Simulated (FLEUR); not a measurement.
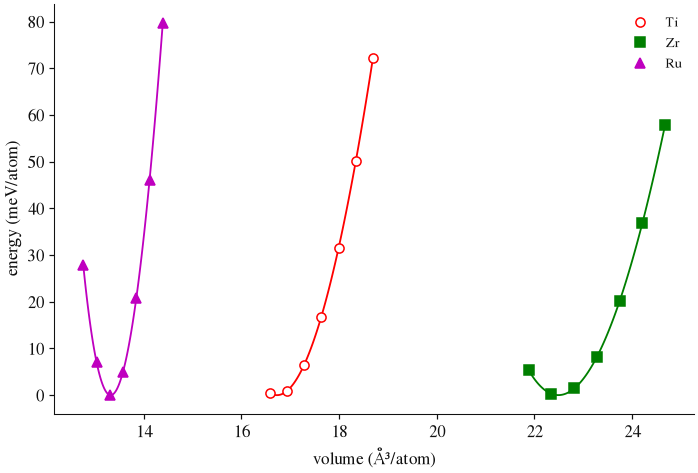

Energy against volume, with one curve for each element, for Ru, Ti and Zr (all in space group P6_3/mmc (No. 194)).

Settings that differ: Ti: k mesh 10×10×6; Zr: k mesh 9×9×5; Ru: k mesh 11×11×6.

The fitted equilibrium volumes, smallest first, are Ru 13.321, Ti 16.728, Zr 22.491 Å³/atom. The fitted bulk moduli, smallest first, are Zr 99.7, Ti 118.4, Ru 347.0 GPa.

Computed with FLEUR MaX-R8.1 (later development tree): all-electron LAPW DFT, no spin polarisation; energies at scaled volumes of the given cell, shape and fractions fixed, counted from the fit's minimum, third-order Birch-Murnaghan fit. Level: PBEsol.

- occupations: Fermi–Dirac
- smearing width: 0.05 eV
- potentials: all electron

Note: the atomic fractions, and in a volume scan the shape, are frozen while scaling, which makes layered, chain and framework solids too stiff.
